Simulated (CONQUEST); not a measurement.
**Energy of KNbO3 along an even scaling of the cell**

System: KNbO3 (5 atoms in the cell).
Method: Kohn-Sham DFT of a periodic cell, PBEsol, PseudoDojo NC PBEsol, no spin polarisation (CONQUEST 1.3).

The 7 runs differ only in the geometry, by an even scaling of the cell at fixed fractional positions. The structure derives from an entry of the Crystallography Open Database.

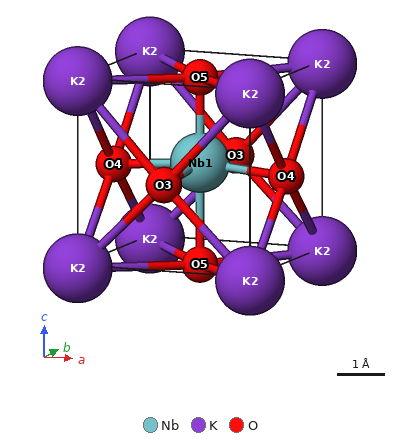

Figure 1. The structure of run 4 (ball-and-stick view of the cell of the calculation, seen slightly off an axis; atoms are numbered from 1 in the order of the input).

### Input of run 4
```
IO.Title KNbO3
IO.Coordinates coords.dat
IO.FractionalAtomicCoords T
IO.Iprint 2
IO.Iprint_init 1
General.NumberOfSpecies 3
General.PseudopotentialType hamann
AtomMove.TypeOfRun static
AtomMove.FullStress T
Grid.PointsAlongX 48
Grid.PointsAlongY 48
Grid.PointsAlongZ 48
DM.SolutionMethod diagon
Diag.MPMesh T
Diag.GammaCentred T
Diag.MPMeshX 7
Diag.MPMeshY 7
Diag.MPMeshZ 7
Diag.kT 0.00183747
minE.SCTolerance 1e-6
SC.MaxIters 100
IO.AtomChargeOutput T
%block ChemicalSpeciesLabel
1 92.910 Nb
2 39.100 K
3 16.000 O
%endblock
```

Command:
```bash
OMP_NUM_THREADS=1 Conquest
```

Lattice vectors (Å) and fractional positions of run 4:
```
   3.996000    0.000000    0.000000
   0.000000    3.996000    0.000000
   0.000000    0.000000    4.063000
Nb  0.500000  0.500000  0.500000
K   0.000000  0.000000  0.982000
O   0.500000  0.000000  0.460000
O   0.000000  0.500000  0.460000
O   0.500000  0.500000  0.956000
```

Run 6 has the same physical settings and fractional positions; its lattice vectors (Å) are:
```
   4.048585    0.000000    0.000000
   0.000000    4.048585    0.000000
   0.000000    0.000000    4.116467
```

### Results, with one run withheld

```tsv
run	volume per atom (Å³)	free energy per atom, from the lowest run given (meV)	pressure (GPa)	gap on the mesh (eV)
1	12.197	34.76	14.16	1.47
2	12.457	16.21	8.96	1.43
3	12.716	5.04	4.98	1.39
4	12.976	0.00	1.07	1.36
5	13.235	1.43	−2.83	1.32
6	13.495	?	?	?
7	13.754	20.09	−8.44	1.25
```

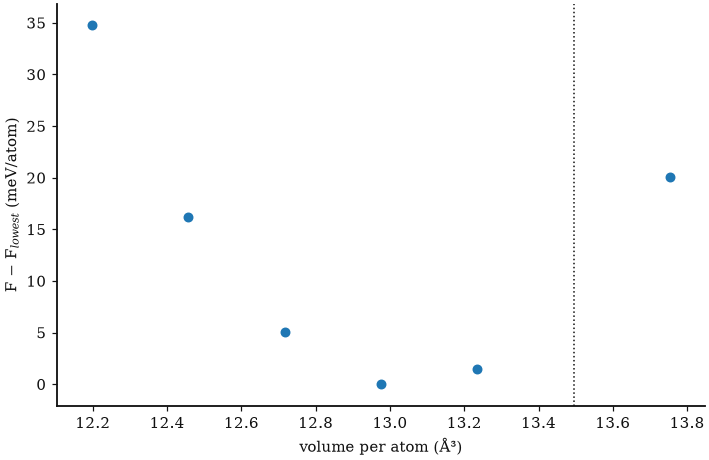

Figure 2. Free energy per atom of the runs given; the dotted line marks run 6.

What should run 6 give?

A cubic polynomial in V^(−2/3) (the Birch–Murnaghan form), fitted to the 6 runs given, misses them by at most 0.13 meV per atom. With x = V^(−2/3) − 0.18207 Å⁻², it reads F = 1.2945 + 1694.2 x + 5.0902e+05 x² − 1.2415e+06 x³ (meV per atom). At run 6 it gives 8.19 meV per atom, and the run itself gives 8.45. The slope of the fit gives a pressure −dF/dV of −5.83 GPa there, and the run prints −5.79 GPa. The fit has its minimum at 13.049 Å³ per atom, where V d²F/dV² gives 183 GPa. Cell shape and fractional positions are held, so this is the stiffness under even scaling; the relaxed bulk modulus wasn't computed. The gap on the mesh goes, without turning, from 1.47 eV in run 1 to 1.25 eV in run 7; run 6 has 1.29 eV. These are gaps of this functional on this mesh, which can miss the band edges; they aren't the measured gap.

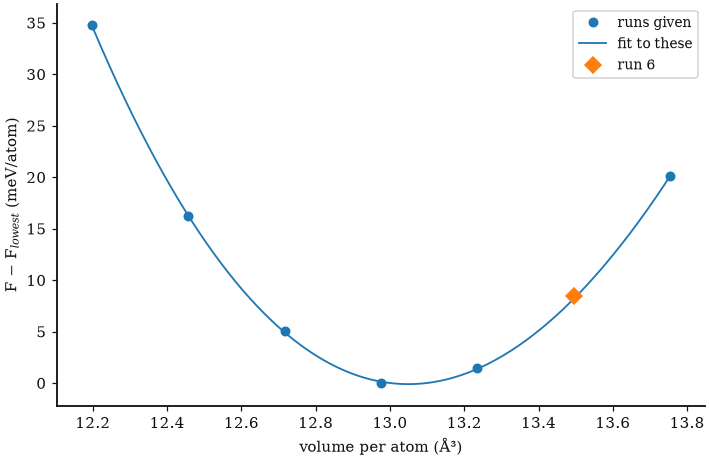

Figure 3. The fit and the withheld run.

### Some lines of the output (run 6)
```
[...]
          DFT Total Energy                 :      -141.239728924221225 Ha
          Free Energy (E-TS)               :      -142.070650301856858 Ha
          DFT Total Energy                 :      -140.928015545078750 Ha
          DFT Total Energy                 :      -141.839600936108241 Ha
          DFT Total Energy                 :      -141.869803608714903 Ha
          Free Energy (E-TS)               :      -141.874029123894218 Ha
          DFT Total Energy                 :      -141.864234163935521 Ha
          DFT Total Energy                 :      -141.871096196277847 Ha
          DFT Total Energy                 :      -141.871607368310549 Ha
          DFT Total Energy                 :      -141.871730254742175 Ha
          DFT Total Energy                 :      -141.871732280056250 Ha
          DFT Total Energy                 :      -141.871732281638856 Ha
      |* DFT total energy        =      -141.871732281638856 Ha
    force: Average pressure:     -5.79331927 GPa
```

Notes: With a small basis of atomic orbitals these values can differ much from converged plane-wave results.

Time and hardware: 7 timed runs behind this (PBEsol equation of state) took 3.5 to 3.7 min of wall time each (median 3.6 min), on one thread of AMD EPYC 9R45 (Zen 5). The hosts were shared, so the times are rough.
